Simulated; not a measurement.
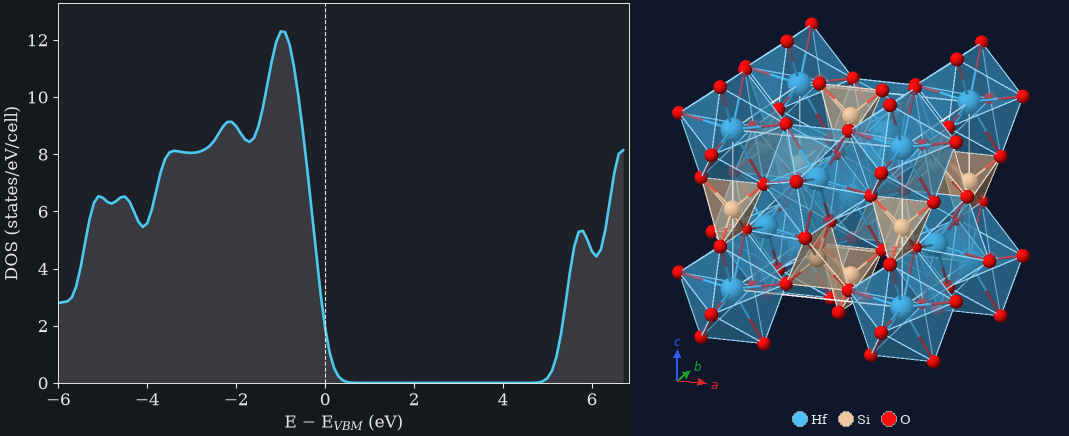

Density of states, beside the structure. Energies are counted from the top of the valence band. The DOS curve is built from the levels of the k mesh with Gaussians 0.55 eV wide, which also blur the band edges; ripples of that width can come from the mesh.

System: HfSiO₄, space group I4_1/amd, 12 atoms in the primitive cell, relaxed with r2SCAN.

```cif
data_structure
_symmetry_space_group_name_H-M 'P 1'
_symmetry_Int_Tables_number 1
_cell_length_a 5.5294
_cell_length_b 5.5294
_cell_length_c 5.5294
_cell_angle_alpha 106.953
_cell_angle_beta 106.953
_cell_angle_gamma 114.635
_cell_volume 129.34
loop_
_atom_site_label
_atom_site_type_symbol
_atom_site_fract_x
_atom_site_fract_y
_atom_site_fract_z
_atom_site_occupancy
Hf1 Hf 0.75000 0.25000 0.50000 1
Hf2 Hf 0.00000 0.00000 0.00000 1
Si1 Si 0.25000 0.75000 0.50000 1
Si2 Si 0.50000 0.50000 0.00000 1
O1 O 0.13525 0.31988 0.81537 1
O2 O 0.06988 0.75451 0.68463 1
O3 O 0.50451 0.31988 0.18463 1
O4 O 0.06988 0.38525 0.31537 1
O5 O 0.61475 0.93012 0.68463 1
O6 O 0.68012 0.86475 0.18463 1
O7 O 0.24549 0.93012 0.31537 1
O8 O 0.68012 0.49549 0.81537 1
```

Method: PBE, built-in PAW set, no spin polarisation, no spin-orbit coupling, 6×6×6 k mesh, 420 eV cutoff, Fermi-Dirac smearing of 0.02 eV.

Metal or insulator, going by the density of states?

There is a gap; over the k points computed it is 5.43 eV (indirect; the smallest direct gap on the k mesh is 5.79 eV).

Where is the tallest peak of the filled states in the window?

Within the window shown, the tallest peak of the filled states lies 1.0 eV under the valence-band top, at about 12 states per eV and cell.

Spin-orbit coupling is left out, which matters for Hf. LDA, GGA and most meta-GGA functionals understate gaps. The cell is at 6 GPa in this functional.

Cost: the PBE band structure behind this (12 atoms in its input) needed 11 s on 4 threads of Arm Neoverse V1. Command: `dft run input.yaml --threads 4 --pin off --max-ram 7372MiB --backend cpu --events-out ev --progress --plain --runs-dir out`. The host was shared, so the time is rough. The program was a development build.
